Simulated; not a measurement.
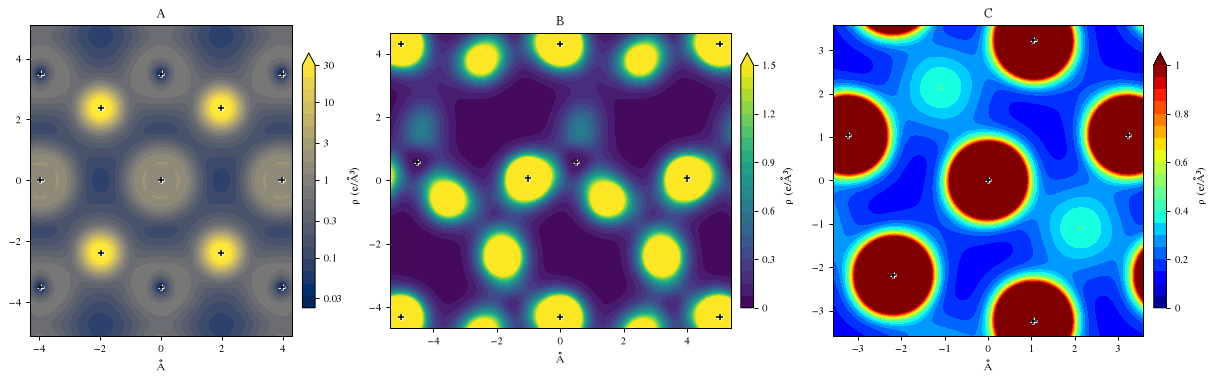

The valence pseudo-density of 3 systems, each on a plane through atoms (crosses mark nuclei in the plane).

Method: DFT PBEsol, scalar-relativistic, plane waves, PAW.

System 1: LaNi₂P₂, the (010) plane of the conventional cell. Space group I4/mmm; computed without spin polarisation.

```yaml
crystal:
  lattice:
    - [3.96081, 0.00000, 0.00000]
    - [0.00000, 3.96081, 0.00000]
    - [0.00000, 0.00000, 9.50973]
  atoms:
    - { symbol: La, position: [0.00000, 0.00000, 0.00000] }
    - { symbol: La, position: [0.50000, 0.50000, 0.50000] }
    - { symbol: Ni, position: [0.00000, 0.50000, 0.25000] }
    - { symbol: Ni, position: [0.50000, 0.00000, 0.75000] }
    - { symbol: Ni, position: [0.50000, 0.00000, 0.25000] }
    - { symbol: Ni, position: [0.00000, 0.50000, 0.75000] }
    - { symbol: P, position: [0.00000, 0.00000, 0.36913] }
    - { symbol: P, position: [0.50000, 0.50000, 0.86913] }
    - { symbol: P, position: [0.00000, 0.00000, 0.63087] }
    - { symbol: P, position: [0.50000, 0.50000, 0.13087] }
```

System 2: Zr₂Ir, the (001) plane of the conventional cell. Space group I4/mcm; a cell that goes back to a database of computed crystals (as listed there, or changed since), not necessarily the ambient phase; computed without spin polarisation.

```cif
data_structure
_symmetry_space_group_name_H-M 'P 1'
_symmetry_Int_Tables_number 1
_cell_length_a 6.4613
_cell_length_b 6.4613
_cell_length_c 5.6493
_cell_angle_alpha 90.000
_cell_angle_beta 90.000
_cell_angle_gamma 90.000
_cell_volume 235.85
loop_
_atom_site_label
_atom_site_type_symbol
_atom_site_fract_x
_atom_site_fract_y
_atom_site_fract_z
_atom_site_occupancy
Zr1 Zr 0.16915 0.66915 0.00000 1
Zr2 Zr 0.66915 0.16915 0.50000 1
Zr3 Zr 0.83085 0.33085 0.00000 1
Zr4 Zr 0.33085 0.83085 0.50000 1
Zr5 Zr 0.16915 0.33085 0.50000 1
Zr6 Zr 0.66915 0.83085 0.00000 1
Zr7 Zr 0.33085 0.16915 0.00000 1
Zr8 Zr 0.83085 0.66915 0.50000 1
Ir1 Ir 0.00000 0.00000 0.75000 1
Ir2 Ir 0.50000 0.50000 0.25000 1
Ir3 Ir 0.00000 0.00000 0.25000 1
Ir4 Ir 0.50000 0.50000 0.75000 1
```

System 3: SiO₂, the (011) plane of the conventional cell. Space group P4₁2₁2.

```yaml
crystal:
  lattice:
    - [5.02689, 0.00000, 0.00000]
    - [0.00000, 5.02689, 0.00000]
    - [0.00000, 0.00000, 7.00564]
  atoms:
    - { symbol: Si, position: [0.29816, 0.29816, 0.00000] }
    - { symbol: Si, position: [0.20184, 0.79816, 0.25000] }
    - { symbol: Si, position: [0.70184, 0.70184, 0.50000] }
    - { symbol: Si, position: [0.79816, 0.20184, 0.75000] }
    - { symbol: O, position: [0.23957, 0.10207, 0.17842] }
    - { symbol: O, position: [0.39793, 0.73957, 0.42842] }
    - { symbol: O, position: [0.76043, 0.89793, 0.67842] }
    - { symbol: O, position: [0.60207, 0.26043, 0.92842] }
    - { symbol: O, position: [0.73957, 0.39793, 0.57158] }
    - { symbol: O, position: [0.89793, 0.76043, 0.32158] }
    - { symbol: O, position: [0.26043, 0.60207, 0.07158] }
    - { symbol: O, position: [0.10207, 0.23957, 0.82158] }
```

Which map belongs to which system?

Answer. Panel A is system 1, LaNi₂P₂: the plane holds La, Ni and P. Ni–P (2.28 Å): ρ is about 0.53 e/Å³ halfway. Panel B is system 3, SiO₂: the plane holds Si and O. Si–O (1.62 Å): ρ is about 1.2 e/Å³ halfway. Panel C is system 2, Zr₂Ir: the plane holds Zr. Zr–Zr (3.09 Å): ρ is about 0.2 e/Å³ halfway.

Wall-clock times: PBEsol cell relaxation (2 runs, 5 to 12 atoms), 64 to 79 s each on 2 to 4 threads; PBEsol single point (6 atoms), 2 min on 2 threads. They ran on various Arm Neoverse and Intel Xeon processors. Launch command of the longest: `dft run input.yaml --threads 2 --pin off --max-ram 5120MiB --backend cpu --events-out ev --progress --plain --runs-dir out`. This isn't a like-for-like benchmark. The hosts were shared, so the times are rough. The program was a development build.
